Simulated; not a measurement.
```
Ga Sb
1.0
     5.20130    0.00000    0.00000
     0.00000   -5.20130    0.00000
     0.00000    0.00000   -3.02600
Ga Sb
2 2
Direct
  0.00000 0.50000 0.25000
  0.50000 0.00000 0.75000
  0.50000 0.50000 0.50000
  0.00000 0.00000 0.00000
```

Space group I-4m2; a structure from a database of computed crystals, not necessarily the ambient phase; computed pressure about 7 GPa in this cell; PAW files of the earlier set (soft_1).

Level of theory: DFT LDA, scalar-relativistic, plane waves, PAW.

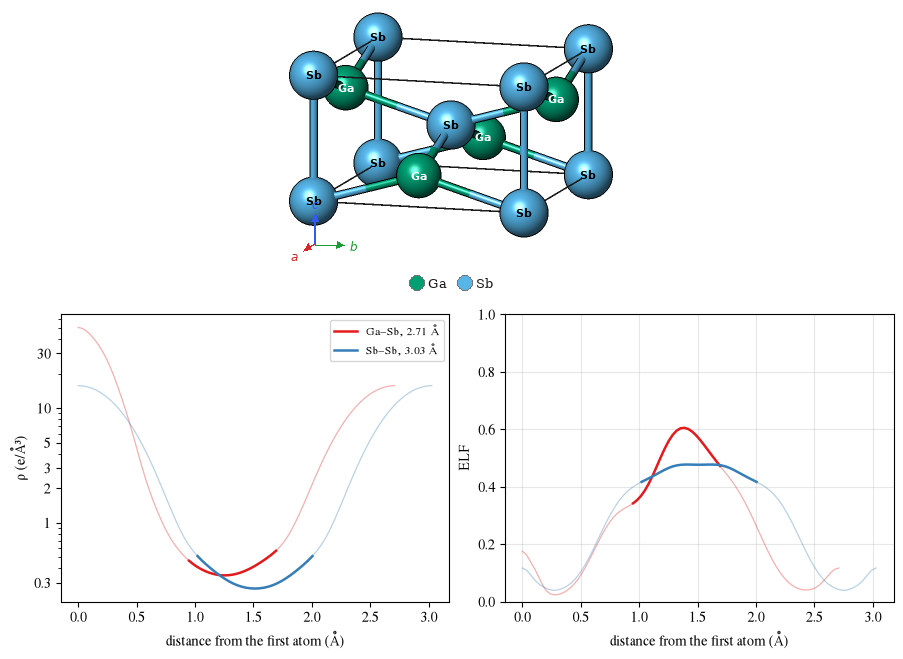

GaSb. Valence pseudo-density and electron localisation function along straight lines between neighbouring atoms. Thin, pale parts lie inside the atomic spheres. The structure is drawn too.

The density is the valence pseudo-density of a PAW calculation; it isn't the true density close to the nuclei.

What can be read from the curves?

Answer. Ga–Sb (2.71 Å): ρ is about 0.36 e/Å³ halfway; the ELF peaks at about 0.60 between the atoms.
Sb–Sb (3.03 Å): ρ is about 0.27 e/Å³ halfway; the ELF is about 0.50 at the midpoint.

Time and hardware: a run of the LDA single point behind this (2 atoms in its input) took 9.1 s (wall time) on one thread of AMD EPYC 9R45 (Zen 5), with a peak memory of 0.57 GiB. The host was shared, and the program was a development build.
